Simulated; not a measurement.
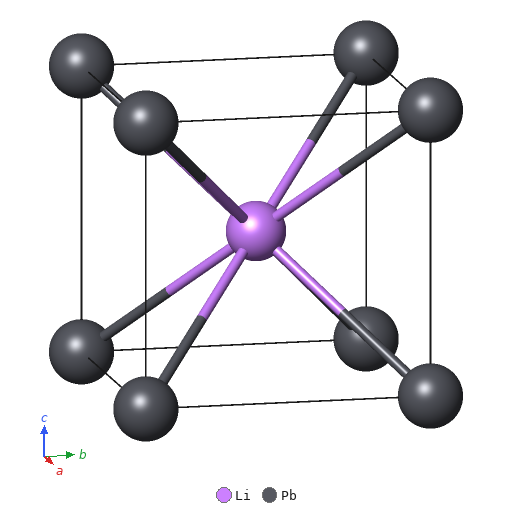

System: LiPb, space group Pm-3m (No. 221). The picture shows the conventional cell.

Starting cell:
```xyz
2
Lattice="3.5220 0.0000 0.0000 0.0000 3.5220 0.0000 0.0000 0.0000 3.5220" Properties=species:S:1:pos:R:3 pbc="T T T"
Li    1.7610    1.7610    1.7610
Pb    0.0000    0.0000    0.0000
```

Computed with an electronic-structure code: periodic Kohn-Sham DFT of a crystal at fixed atoms, scaled to the stated factor times the given cell; pressure positive in compression, energy less spherical unpolarised free atoms. Level: LDA, no spin-orbit coupling.

method all-electron LAPW; relativity scalar; k mesh 10×10×10; occupations Fermi–Dirac; smearing width 0.03 eV; basis error target 0.5 (meV/atom); nucleus Gaussian.

V(given) is 21.84 Å³/atom.

What does the calculation give for the energy less free atoms and pressure against V/V(given)? The V/V(given) takes the values 0.94, 0.96, 0.98, 0.99, 1.00, 1.01, 1.02, 1.04, 1.06.

The energy less free atoms rises from −3.4815 eV/atom at V/V(given) 0.94 to −3.4502 eV/atom at 1.06. The pressure falls from 0.264 GPa at V/V(given) 0.94 to −3.622 GPa at 1.06, and changes sign near 0.95. The volume at zero pressure from a fit of the pressures is 20.7 Å³/atom. The bulk modulus from that fit is 41.6 GPa.

```csv
V/V(given),energy less free atoms (eV/atom),pressure (GPa)
0.94,-3.4815,0.264
0.96,-3.4811,-0.595
0.98,-3.4784,-1.359
0.99,-3.4763,-1.708
1.00,-3.4737,-2.036
1.01,-3.4707,-2.345
1.02,-3.4673,-2.636
1.04,-3.4594,-3.162
1.06,-3.4502,-3.622
```

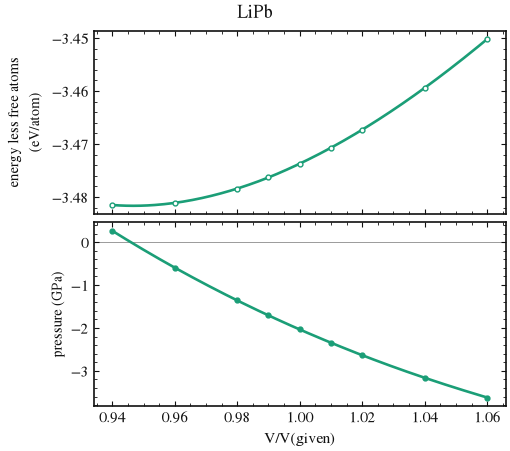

Limits of the calculation: no spin-orbit coupling on heavy atoms.

Timing: 9 timed runs behind this (inputs of 2 atoms) took 8 to 14 s of wall time each (median 8.8 s), on one thread of Intel Xeon Platinum 8488C (Sapphire Rapids). Launch command: `dft run input.yaml --threads 1 --pin off --max-ram 3072MiB --backend cpu --events-out ev --progress --plain --runs-dir out`. The hosts were shared, so the times are rough. The program was a development build.
